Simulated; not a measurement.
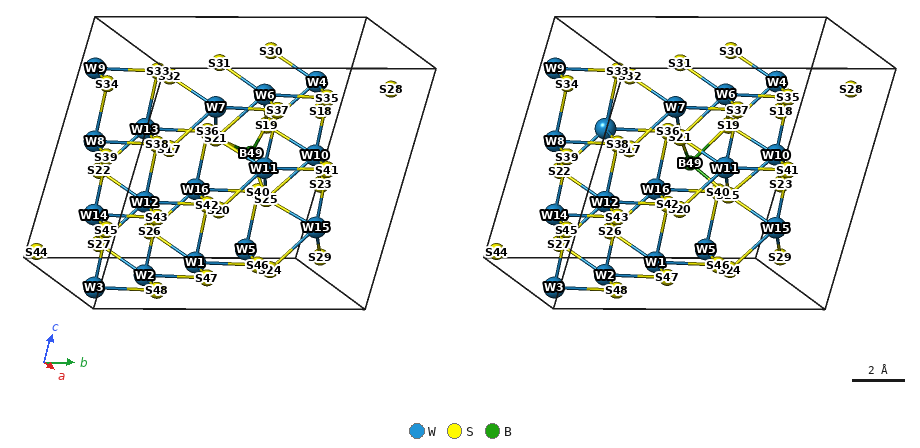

Two geometries of a defect cell of composition BW16S32 (cell charge +1), drawn at one scale. One is the start of a relaxation, the other its converged end. A ball-and-stick model of the cell of the calculation (origin shifted), seen from a free direction.

Computed with DFT PBE, scalar-relativistic, plane waves, PAW. Settings: plane-wave cutoff 420 eV; k-point mesh 2 × 2 × 2; occupations gaussian; smearing width 0.01 eV; mesh shifted by (0.5, 0.5, 0.5); no spin polarisation; atoms relaxed in a fixed cell; force threshold 0.025 eV/Å; at most 45 steps.

**Which geometry has the lower energy?**

The left one is the relaxed one. Case: B interstitial, charge +1, atoms relaxed at the host's cell. The largest move is that of B49, 1.14 Å along [1 1 1]. By element the largest moves are B 1.14 Å, S 0.19 Å, W 0.05 Å. The lattice vectors keep their values. Near-neighbour distances that change, for instance: S19–B49 2.146 → 1.852 Å, S25–B49 2.137 → 1.852 Å, W10–S19 2.427 → 2.540 Å, W15–S25 2.533 → 2.572 Å. Bond angles that change, for instance: W15–S25–B49 174.5° → 132.8°, W4–S19–B49 174.3° → 132.8°, S19–B49–S21 90.4° → 119.8°. The energy falls by 0.646 eV per cell of the calculation in 9 geometry steps. The largest force component goes from 0.64 to 0.025 eV/Å. Cost: 2.2 min on 4 threads of AMD EPYC 9R45 96-Core Processor (Zen 5), on a shared host, peak memory 3.8 GiB.

Limits of the set-up: the cell is charged, on a uniform background, and energies carry no finite-size correction.
